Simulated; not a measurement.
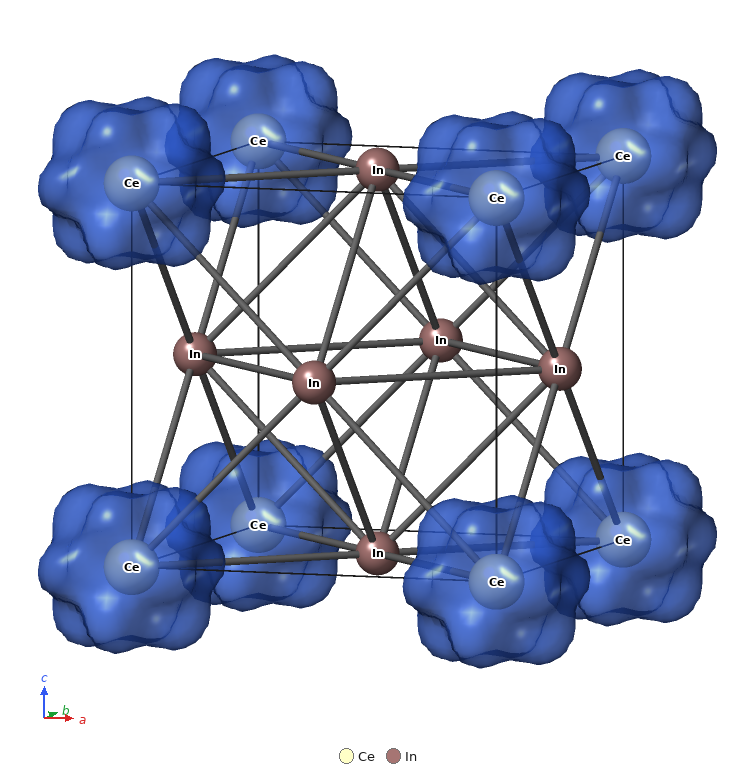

Figure. CeIn$_{3}$. Isosurfaces of the magnetisation density (up minus down) at +0.02 (blue) and −0.02 e/Å³ (red), seen slightly off an axis. Sticks mark near contacts.

Space group Pm-3m; the SCF solution may not be the lowest one; no Hubbard U on the f states and no spin–orbit coupling; spin-polarised.

Theory: Kohn-Sham DFT of a periodic cell, BLYP with D3(BJ), built-in PAW.

The density is the valence pseudo-density of a PAW calculation; it isn't the true density close to the nuclei.

Describe the spin distribution.

The largest spin moments sit on Ce: +0.8 μB in one cell of 4 atoms: parallel main moments, as the calculation's own cell holds one site of this kind. The cell of the calculation (4 atoms) carries 0.8 μB of net spin moment. Only one sign reaches the isovalue.

The BLYP+D3(BJ) cell relaxation behind this (4 atoms in its input) took 16 s (wall time) on 2 threads of Intel Xeon Platinum 8488C (Sapphire Rapids), with a peak memory of 0.55 GiB. The host was shared, and the program was a development build.
